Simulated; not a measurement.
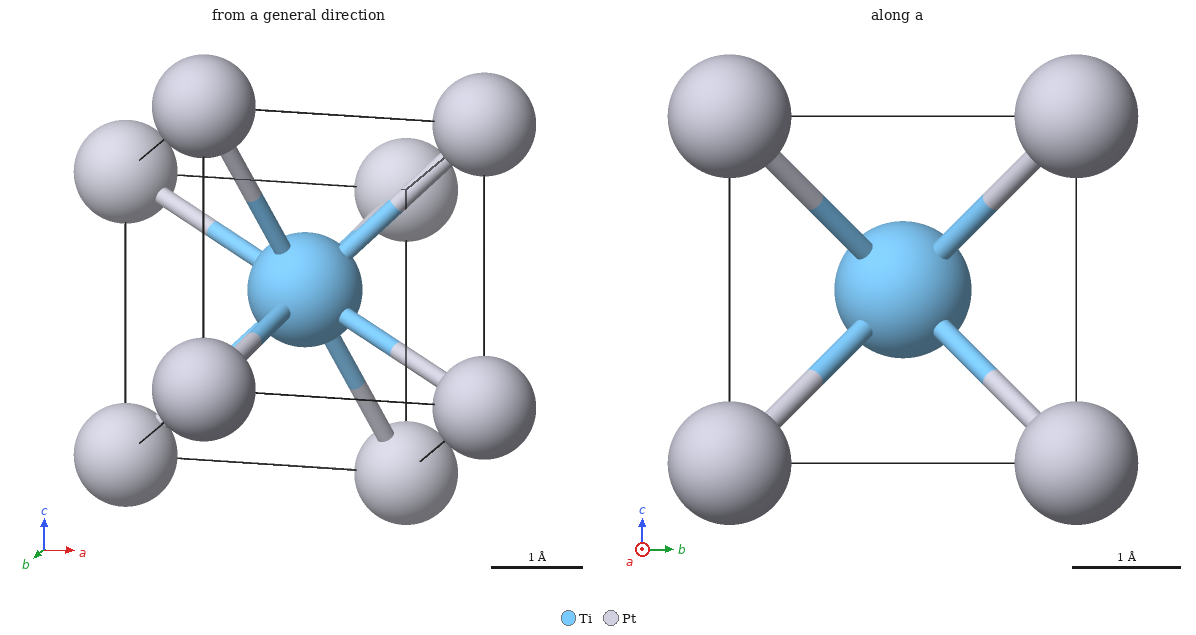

The image is a ball-and-stick drawing of a crystal, viewed from a general direction and along the a axis. The lines enclose the conventional unit cell; boundary atoms appear with their images.

The box has a = 3.22 Å, b = 3.22 Å, c = 3.22 Å, α = 90.00°, β = 90.00°, γ = 90.00°.

Bonding distances used: Pt–Ti up to 3.12 Å (cut-off distances).

**Count the atoms and give the formula.**

TiPt. The cell holds 1 Ti, 1 Pt, counting shared atoms by their share.

**Name the space group.**

Pm-3m (No. 221), with Ti on 1b and Pt on 1a.

**What lies around Ti?**

Each Ti has eight Pt in a cubic arrangement at about 2.8 Å. Some metal-metal contacts may not be counted.

**Describe the bonded network.**

The bonds build a three-dimensional framework.

Origin of the cell: a structure as deposited in the Crystallography Open Database. The cell was then strained or its atoms displaced on purpose. It was run through an electronic-structure code as a DFT input.

At this level of theory the cell isn't at rest (stretched, at -6 GPa), so its distances can differ from those at equilibrium, the more so the softer the solid.

Time and hardware: the run behind this (2 atoms in its input) took 16 s (wall time) on one thread (processor not recorded). Command: `dft run input.yaml --threads 1 --pin off --max-ram 2048MiB --backend cpu --events-out ev --progress --plain --runs-dir out`. The program was a development build.
